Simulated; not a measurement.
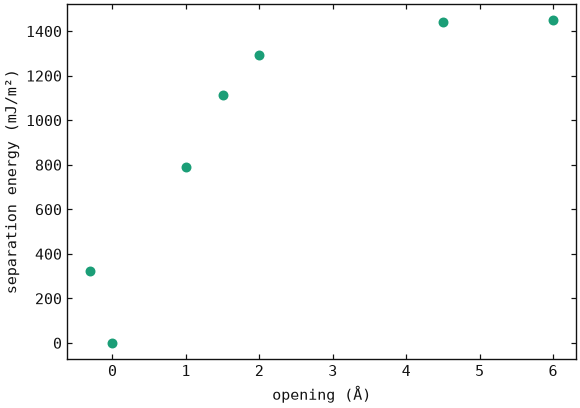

The picture above shows the separation energy against opening for GaSb, space group F-43m (No. 216).

The given structure:
```yaml
crystal:
  lattice:
    - [3.10692, -3.10692, 0.00000]
    - [3.10692, 0.00000, -3.10692]
    - [6.21384, 6.21384, 6.21384]
  atoms:
    - { symbol: Ga, position: [0.00000, 0.00000, 0.79170] }
    - { symbol: Ga, position: [0.33333, 0.33333, 0.45837] }
    - { symbol: Ga, position: [0.66667, 0.66667, 0.12503] }
    - { symbol: Sb, position: [0.66667, 0.66667, 0.87503] }
    - { symbol: Sb, position: [0.00000, 0.00000, 0.54170] }
    - { symbol: Sb, position: [0.33333, 0.33333, 0.20837] }
```

How it was computed, with an electronic-structure code: rigid opening of a crystal across a plane by lengthening cell vector c along the normal, one cut a cell, unrelaxed, by plane-wave density functional theory with PAW datasets, free energies less that of the undisturbed cell; scalar-relativistic. Level: PBE, no spin polarisation.

- wave cutoff: 420 eV
- k mesh: 16×16×6
- occupations: Gaussian
- smearing width: 0.15 eV
- k shift: (0, 0, 0) (mesh steps)
- start: relaxed
- height of the cut: 0 (fraction of cell vector c)

The points at opening 0.25 Å, 0.50 Å and 3.00 Å are left out of the plot. What values does the calculation give there?

```tsv
opening (Å)	separation energy (mJ/m²)
0.25	110.0
0.50	331.2
3.00	1411.9
```

Timing: 10 of the runs behind this (PBE single point; inputs of 6 atoms) needed 42 to 77 s of wall time each (median 57 s), on 2 threads of Intel Xeon Platinum 8488C (Sapphire Rapids). Launch command: `dft run input.yaml --threads 2 --pin off --max-ram 5120MiB --backend cpu --events-out ev --progress --plain --runs-dir out`. The hosts were shared, and the program was a development build.
